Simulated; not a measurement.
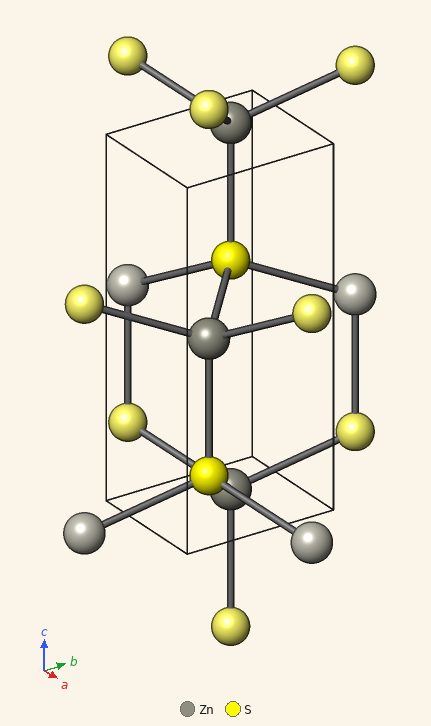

Drawn in the ball-and-stick manner and seen slightly off an axis. Lines trace the edges of the conventional unit cell. The bonded neighbours beyond the faces are included, in fainter colours.

Unit-cell dimensions: a = 3.844 Å, b = 3.844 Å, c = 6.305 Å, α = 90.00°, β = 90.00°, γ = 120.00°.

Pairs joined by sticks: S–Zn up to 2.95 Å (cut-off distances).

Read off the composition.

Answer. ZnS. The cell holds 2 Zn, 2 S, counting shared atoms by their share.

Space group?

Answer. P6_3mc (No. 186), with Zn on 2b and S on 2b.

Which textbook structure type do you recognise?

Answer. Wurtzite.

What is S bonded to?

Answer. Four Zn in a tetrahedral arrangement at about 2.4 Å.

What are the neighbours of Zn?

Answer. Four S in a tetrahedral arrangement at about 2.4 Å.

Does the bonding give isolated units, chains, sheets or a framework?

Answer. The bonds build a three-dimensional framework.

It goes back to a structure listed in the Materials Project. Earlier steps of the study may have refined or changed the cell and positions. It was run through an electronic-structure code as a DFT input.

A run of the PBE single point behind this (16 atoms in its input) took 2.1 s of wall time on 4 threads of Arm Neoverse V2, with a peak memory of 0.83 GiB. The command was `dft run input.yaml --threads 4 --pin off --max-ram 8192MiB --backend cpu --events-out ev --progress --plain --runs-dir out`. The host was shared with other jobs. The program was a development build.
